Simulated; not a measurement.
## Run report: Zn₃CdS₄, band-structure calculation (part 1 of 2)

System: Zn₃CdS₄ (P-43m, 8 atoms in the cell).
Method: DFT, r2SCAN+rVV10, plane waves, PAW, no spin polarisation.

The structure derives from a Materials Project entry. The geometry comes from this level: r2scan-rvv10.

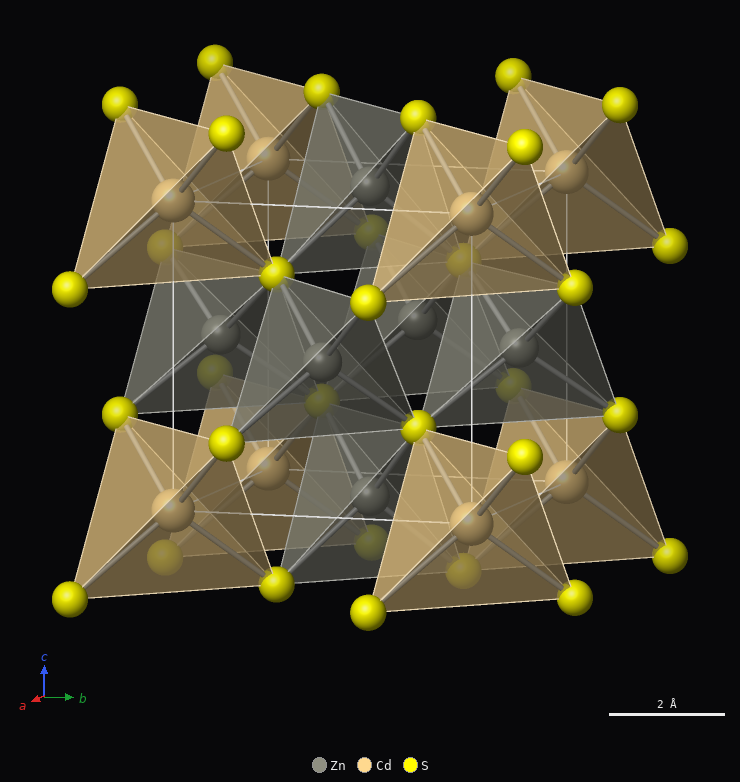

Figure 1. The structure as given in the input (polyhedral view of the cell of the calculation, seen slightly off an axis; polyhedra are completed across the faces of the cell).

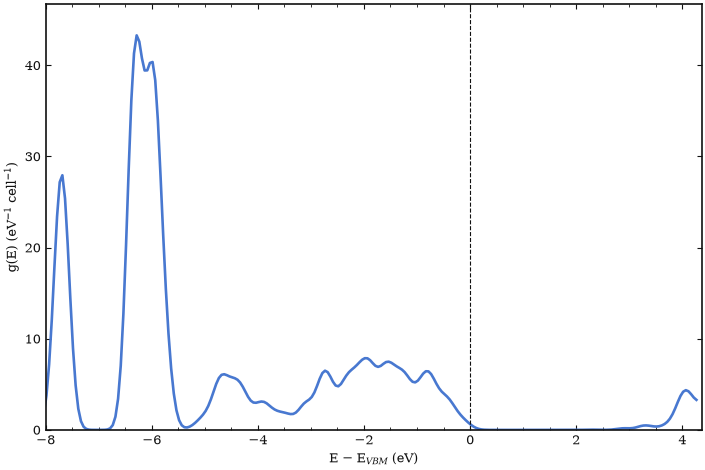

Figure 2. Density of states (the curve is built from the levels of the k mesh with Gaussians 0.3 eV wide, which also blur the band edges), with energies from the valence-band top. There is a gap of 2.29 eV on the k-point mesh. Small ripples come from the finite k-point mesh.

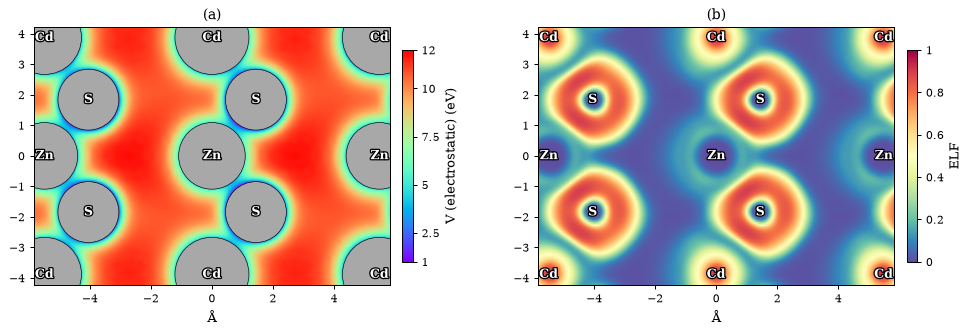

Figure 3. (a) electrostatic potential (local pseudopotential plus Hartree) felt by an electron; (b) ELF on the (011̄) plane of the conventional cell. Grey discs, where drawn, cover atomic cores. The section cuts through Zn, Cd and S sites. Zn–S (2.34 Å): the ELF is about 0.60 at the midpoint. Cd–S (2.50 Å): the ELF is about 0.35 at the midpoint. The strong features right at Cd lie inside the PAW spheres (semicore, d or f shells) and say nothing about bonding. Outside the cores the potential energy rises away from the atoms and is highest about 2.2 Å from the nearest atoms; outside the discs it spans about 10 eV, and its zero is arbitrary. In a PAW calculation such maps are meaningful between the atoms, not at the nuclei.

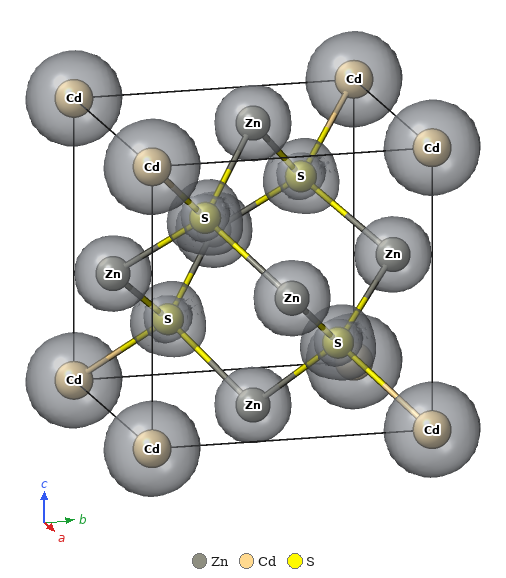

Figure 4. Isosurface of the valence electron density at 1 e/Å³ (grey), seen slightly off an axis. Sticks mark near contacts. The outline is the cell set on symmetry axes. At this value the density breaks into separate islands; it holds about 60 % of the electrons treated as valence (semicore included). It is pinched off along the Zn–S (2.34 Å) and Cd–S (2.50 Å) contacts. On the grid the lowest density along these lines, outside the cores, is 0.47 e/Å³ (Zn–S, 2.34 Å) and 0.44 e/Å³ (Cd–S, 2.50 Å).

The input that produced these results follows, with the program's output.

### Input
```yaml
crystal:
  lattice:
    - [5.488409405, 0.0, 0.0]
    - [0.0, 5.488409405, 0.0]
    - [0.0, 0.0, 5.488409405]
  atoms:
    - { symbol: Zn, position: [0.0, 0.5, 0.5] }
    - { symbol: Zn, position: [0.5, 0.0, 0.5] }
    - { symbol: Zn, position: [0.5, 0.5, 0.0] }
    - { symbol: Cd, position: [0.0, 0.0, 0.0] }
    - { symbol: S, position: [0.2626156529, 0.2626156529, 0.2626156529] }
    - { symbol: S, position: [0.7373843471, 0.7373843471, 0.2626156529] }
    - { symbol: S, position: [0.2626156529, 0.7373843471, 0.7373843471] }
    - { symbol: S, position: [0.7373843471, 0.2626156529, 0.7373843471] }
kpoints:
  mp_grid: { grid: [6, 6, 6] }
  band_path:
    path: [[0.0, 0.0, 0.0], [0.0, 0.5, 0.0], [0.5, 0.5, 0.0], [0.5, 0.5, 0.5]]
    npoints: 1
hamiltonian:
  xc: r2scan
  dispersion: rvv10
scf:
  occupations: { method: fermi_dirac, width: 0.03 }
  n_extra_bands: 6
output:
  forces: true
  stress: true
  eigenvalues: true
  write_density: true
  write_potential: true
  elf: true
  volumetric_format: npy
```

Command:
```bash
dft run input.yaml --threads 4 --pin off --max-ram 4608MiB --backend cpu --events-out ev --progress --plain --runs-dir out
```

### What the program printed
```
scf.n_extra_bands = 6 over 40 filled bands (N_el = 80.0): the run solves 46 bands
Engine: dft, aarch64-unknown-linux-gnu
Pseudopotentials: kind: paw
Pseudopotential: Zn, paw, valence charge 12, recommended cutoff 500 eV (meta_gga), Zn.paw
Pseudopotential: Cd, paw, valence charge 20, recommended cutoff 500 eV (meta_gga), Cd.paw
Pseudopotential: S, paw, valence charge 6, recommended cutoff 500 eV (meta_gga), S.paw
Functional definition: r2SCAN+rVV10
  parameter k0 = 0.174
  parameter k1 = 0.065
  parameter a1 = 4.9479
  exchange = r2scan_x(k0 = k0, k1 = k1, a1 = a1)
  correlation = r2scan_c + rvv10(11.95, 0.0093)
Crystal: 8 atoms, lattice volume = 165.325 Å³
Basis set: ecut = 500 eV, 4169 PW (Γ), exchange–correlation on 180×180×180 points (64 copies of the dense FFT grid, shifted against one another)
Bands: 46, of which v1, the nominal top of the filled ones, is band 40 counted from 1 (39 counted from 0)
Symmetry: 24 space group operations
Space group: P-43m (ITA 215), of the structure as read, at distance tolerance 5.5e-5 Å
k-points: 20 of 216 (time reversal used)
Non-local potential: Zn, projectors of the file, l = 0: 2, l = 1: 2, l = 2: 3, l = 3: 1
Non-local potential: Cd, projectors of the file, l = 0: 3, l = 1: 2, l = 2: 2, l = 3: 1
Non-local potential: S, projectors of the file, l = 0: 2, l = 1: 2, l = 2: 2
PAW form: soft (Blöchl's): semilocal exchange-correlation on the pseudo side does not see the compensation charge
rVV10 density: all electrons in the spheres
PAW frozen core: Zn, regenerated for the run's functional (the file was generated under x = pbe(κ = 0.804, μ = 0.2195149727645171), c = pbe(β = 0.06672455060314922))
PAW frozen core: Cd, regenerated for the run's functional (the file was generated under x = pbe(κ = 0.804, μ = 0.2195149727645171), c = pbe(β = 0.06672455060314922))
PAW frozen core: S, regenerated for the run's functional (the file was generated under x = pbe(κ = 0.804, μ = 0.2195149727645171), c = pbe(β = 0.06672455060314922))
PAW one-centre angular grid: Zn, 590 points (default); XC on 261 of its mesh's 2673 points in the sphere
PAW one-centre angular grid: Cd, 590 points (default); XC on 160 Gauss nodes
PAW one-centre angular grid: S, 302 points (default); XC on 160 Gauss nodes
Initial density: superposition of atomic densities (neutral atoms: chi_scale 0, normalization atom), corrected by the library's trained network
Initial wavefunctions: pseudopotential atomic-orbital guess
Functional: x = r2scan, c = r2scan + rvv10(b = 11.95, C = 0.0093); τ floored in thin density (d = 2e-4 eV/Å³)
SCF iter   1: F=—  HF=-21868.274883 eV  |F-HF|=—  |Δ(HF+E_count)|=         —  Δρ=1.30e-2  dr2=1.44e-1  dr2_τ=3.47e-2  ethr=1.77e-3  ⟨swp⟩=9.8  Hψ=3923  notcnv=0
preconditioner: auto → Resta (q_TF=auto, 2.417 Å⁻¹)  ε∞=5.9  [insulator: Δε(μ)=2.259 eV  Ē_g=11.053 eV  σ=0.030 eV  W_gap=1.00  n_scr=32 (ndim 8)  ℏωp=24.5 eV  f_vac=0.046  D(μ)=0.00/eV (n_scr^D=0)  ε∞_Penn≈5.9]
SCF iter   2: F=—  HF=-21868.287487 eV  |F-HF|=—  |Δ(HF+E_count)|=   1.26e-2  Δρ=2.65e-3  dr2=6.49e-3  dr2_τ=1.17e-3  ethr=1.80e-4  ⟨swp⟩=3.0  Hψ=1769  notcnv=0  defer=36
SCF iter   3: F=—  HF=-21868.283158 eV  |F-HF|=—  |Δ(HF+E_count)|=   4.33e-3  Δρ=2.95e-3  dr2=6.44e-3  dr2_τ=2.14e-4  ethr=8.12e-6  ⟨swp⟩=2.0  Hψ=1703  notcnv=0  defer=36
SCF iter   4: F=—  HF=-21868.283152 eV  |F-HF|=—  |Δ(HF+E_count)|=   5.81e-6  Δρ=8.89e-4  dr2=7.20e-4  dr2_τ=3.25e-5  ethr=8.05e-6  ⟨swp⟩=1.1  Hψ=907  notcnv=0  defer=36
SCF iter   5: F=—  HF=-21868.283237 eV  |F-HF|=—  |Δ(HF+E_count)|=   8.46e-5  Δρ=1.99e-4  dr2=5.46e-5  dr2_τ=2.60e-6  ethr=9.00e-7  ⟨swp⟩=2.9  Hψ=1746  notcnv=0  defer=36
SCF iter   6: F=—  HF=-21868.283196 eV  |F-HF|=—  |Δ(HF+E_count)|=   4.13e-5  Δρ=5.56e-5  dr2=4.61e-6  dr2_τ=1.00e-7  ethr=6.82e-8  ⟨swp⟩=2.0  Hψ=1363  notcnv=0  defer=36
SCF iter   7: F=—  HF=-21868.283196 eV  |F-HF|=—  |Δ(HF+E_count)|=   2.77e-7  Δρ=1.42e-5  dr2=3.29e-7  dr2_τ=9.85e-9  ethr=5.77e-9  ⟨swp⟩=2.6  Hψ=1628  notcnv=0  defer=36
SCF iter   8: F=-21868.283196 eV  HF=-21868.283196 eV  |F-HF|=4.07e-9  |Δ(HF+E_count)|=   1.40e-7  Δρ=4.12e-6  dr2=2.85e-8  dr2_τ=8.08e-10  ethr=1.25e-10  ⟨swp⟩=13.6  Hψ=6839  notcnv=0
SCF 1 converged in 8 iterations: F = -21868.283196 eV  dr2 = 2.85e-8
  greatest PAW one-centre occupation: 1.001 electrons in one spin orbital (limit 2), on the Cd atom at site 3 (counted from 0), in its partial waves of l = 1
NSCF: frozen V_eff on 4 k-points
SCF converged after 8 iterations
Free energy (F): -21868.283196 eV
Harris-Foulkes:  -21868.283196 eV  (|F-HF|=4.07e-9)
Internal energy: -21868.283196 eV  (E = F + TS)
E sigma→0 (E₀):  -21868.283196 eV
Fermi energy:    7.207914 eV
--- Per-component energies (eV) ---
  E_band       = -531.289249
  E_kinetic    = 1324.624273
  E_local      = -10159.016443  (includes V_loc(G=0)·N_el)
  E_nonlocal   = 2002.411650
  E_hartree    = 4427.276104
  E_xc         = -899.959968
  E_vxc        = -783.434474  (∫ρ·V_xc dr)
  E_paw        = -12095.261129  (= ΣΔE_a)
  E_vpaw       = -1814.128992  (= ΣTr[D̂ρ^β])
  E_aug_tail   = 0.000041  (compensation charges beyond the density's cutoff)
  E_vtau       = 43.703602  (kinetic-family band-sum trace: ∫τ·v_τ [+ j·A + Jᵃ·Aᵃ] dr)
  E_ewald      = -6466.806031
  E_core_change = -1.551694  (= ΣΔE_core)
  E_smearing   = -0.000000  (= −TS)
  E_closure    = -0.000000  (closes the sum)
  Σ components = -21868.283196   (vs F -21868.283196, Δ=0.00e0)
--- Forces (eV/Å), atoms counted from 1 ---
  atom   1  Zn    -0.00000000     0.00000000     0.00000000
  atom   2  Zn    -0.00000000     0.00000000    -0.00000000
  atom   3  Zn    -0.00000000     0.00000000     0.00000000
  atom   4  Cd    -0.00000000     0.00000000    -0.00000000
  atom   5  S      0.00134580     0.00134580     0.00134580
  atom   6  S     -0.00134580    -0.00134580     0.00134580
  atom   7  S      0.00134580    -0.00134580    -0.00134580
  atom   8  S     -0.00134580     0.00134580    -0.00134580
  max |Σ_I F_I| component: 6.94e-17 eV/Å
--- Stress (GPa, compression-positive) ---
       -0.001927       0.000000       0.000000
        0.000000      -0.001927       0.000000
        0.000000      -0.000000      -0.001927
  P = ⅓ Tr σ = -0.0019 GPa (-0.019 kbar)
--- Band table (eV; the first three rows and the last of 20) ---
```

The r2SCAN+rVV10 single point behind this (8 atoms in its input) took 15 s of wall time on 4 threads of Arm Neoverse V1, with a peak memory of 0.9 GiB. The host was shared with other jobs. The program was a development build.
